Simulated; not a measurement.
System: Cu, space group I4/mmm (No. 139).

Structure:
```yaml
crystal:
  lattice:
    - [-1.44279, 1.44279, 1.37608]
    - [1.44279, -1.44279, 1.37608]
    - [1.44279, 1.44279, -1.37608]
  atoms:
    - { symbol: Cu, position: [0.00000, 0.00000, 0.00000] }
```

How it was computed, with an electronic-structure code: homogeneous strain of a crystal along one Voigt pattern with engineering shear, fractional coordinates fixed, by plane-wave density functional theory with PAW datasets, free energies less that of the undisturbed cell, pressure positive in compression; scalar-relativistic. Level: r2SCAN, no spin polarisation.

- wave cutoff: 500 eV
- k mesh: 24×24×24
- occupations: Gaussian
- smearing width: 0.15 eV
- k shift: (0, 0, 0) (mesh steps)
- start: as given
- strain pattern: (0, 0, 0, 0, 0, 1) (xx yy zz yz xz xy with engineering shear)

The points at strain −0.075, −0.025, 0.05 and 0.1 follow from computed ones by symmetry.

What does the calculation give for the energy change, tensile stress summed over the strain pattern and pressure against strain? The strain takes the values −0.1000, −0.0750, −0.0500, −0.0250, 0.0000, 0.0125, 0.0250, 0.0375, 0.0500, 0.0625, 0.0750, 0.0875, 0.1000.

The energy rises on both sides of the starting structure, which is therefore the lowest of these points. The energy change is 41.60 meV/atom at strain −0.1000 and 41.60 meV/atom at 0.1000; the lowest computed point is at strain 0.0000 (0.00 meV/atom), and no other minimum shows. The tensile stress summed over the strain pattern rises from −11.8 GPa at strain −0.1000 to 11.8 GPa at 0.1000, and changes sign near 0.000. The pressure goes from 2.428 GPa at strain −0.1000 to 2.428 GPa at 0.1000, not monotonically, with a low of 0.285 GPa at 0.0000. The slope of stress against strain at the start, which at zero pressure is the clamped-ion constant C66, is 113 GPa.

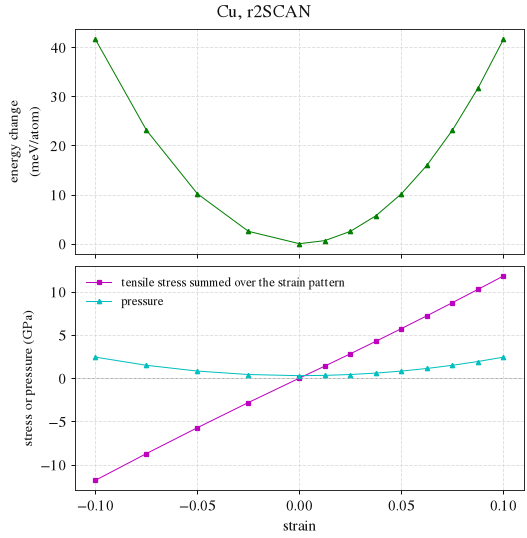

Note: reference crystal is not relaxed.

Run times: 9 of the runs behind this (r2SCAN single point) took 15 to 40 s of wall time each (median 29 s), on one thread of Intel Xeon at 2.7 GHz. Launch command: `dft run input.yaml --threads 1 --pin off --max-ram 2560MiB --backend cpu --events-out ev --progress --plain --runs-dir out`. The hosts were shared, so the times are rough. The program was a development build.
